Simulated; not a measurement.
**WS2: density, localisation and related maps**

```yaml
crystal:
  lattice:
    - [3.07522, 0.00000, 0.00000]
    - [0.00000, 0.00000, -11.83918]
    - [-1.53761, 2.66322, 0.00000]
  atoms:
    - { symbol: W, position: [0.26846, 0.25007, 0.66667] }
    - { symbol: W, position: [0.73154, 0.74993, 0.33333] }
    - { symbol: S, position: [0.39744, 0.87962, 0.66667] }
    - { symbol: S, position: [0.60257, 0.37976, 0.33333] }
    - { symbol: S, position: [0.39743, 0.62024, 0.66667] }
    - { symbol: S, position: [0.60256, 0.12038, 0.33333] }
```

Space group P2₁/m (the run itself found P-1); a structure from a database of computed crystals, not necessarily the ambient phase; changed on purpose from its base cell (mode 4 frozen in at -0.205 Å, equal normal strain along x, y and z -0.0250); not relaxed (largest force 1.4 eV/Å); computed pressure about 15 GPa in this cell.

The calculation used an electronic-structure code, DFT PBE+D3(BJ), scalar-relativistic, plane waves, PAW.

In a PAW calculation such maps are meaningful between the atoms, not at the nuclei.

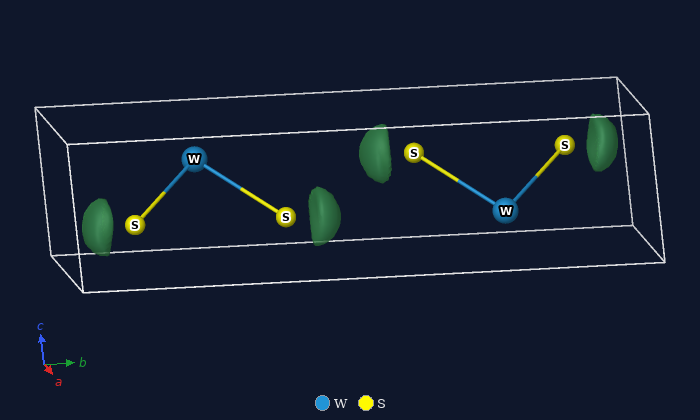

Figure 1. Isosurface of the electron localisation function at 0.9 (green), seen slightly off an axis. Core shells and regions of very low density are left out. Sticks mark near contacts.

What do the ELF domains correspond to?

The ELF exceeds this value in four lobes on S, pointing away from the bonds (lone pairs), counted in one cell of 6 atoms. Regions shared between cells count once. Along the contacts the grid gives the following. W–S (2.35 Å): the ELF peaks at about 0.85 in the valence shell of S, 0.8 Å from its nucleus, and is about 0.45 at the midpoint.

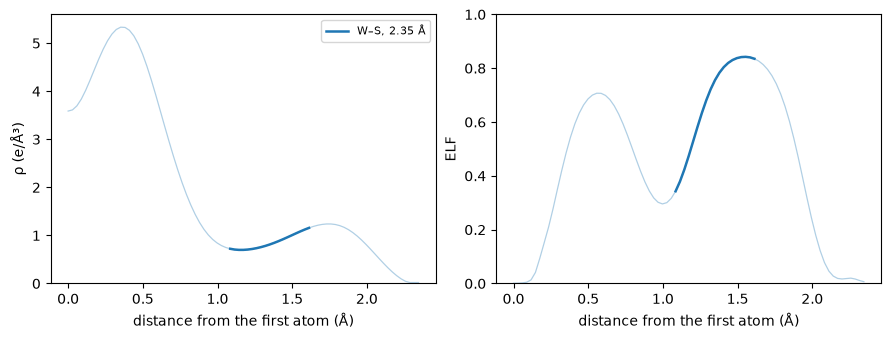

Figure 2. Valence electron density and ELF along straight lines between neighbouring atoms. Thin, pale parts lie inside the atomic spheres.

What can be read from the curves?

W–S (2.35 Å): the density is about 0.7 e/Å³ at the midpoint; the ELF peaks at about 0.85 in the valence shell of S, 0.8 Å from its nucleus, and is about 0.45 at the midpoint.

Metal or insulator at this level of theory?

It is gapped, with a Kohn–Sham gap of 0.76 eV on the k-point mesh, an upper bound to the gap of this method.

Time and hardware: the PBE+D3(BJ) single point behind this (6 atoms in its input) took 8.4 s on 2 threads of AMD EPYC 9R45 (Zen 5), with a peak memory of 0.88 GiB. The command was `dft run input.yaml --threads 2 --pin off --max-ram 4096MiB --backend cpu --events-out ev --progress --plain --runs-dir out`. The host was shared with other jobs. The program was a development build.
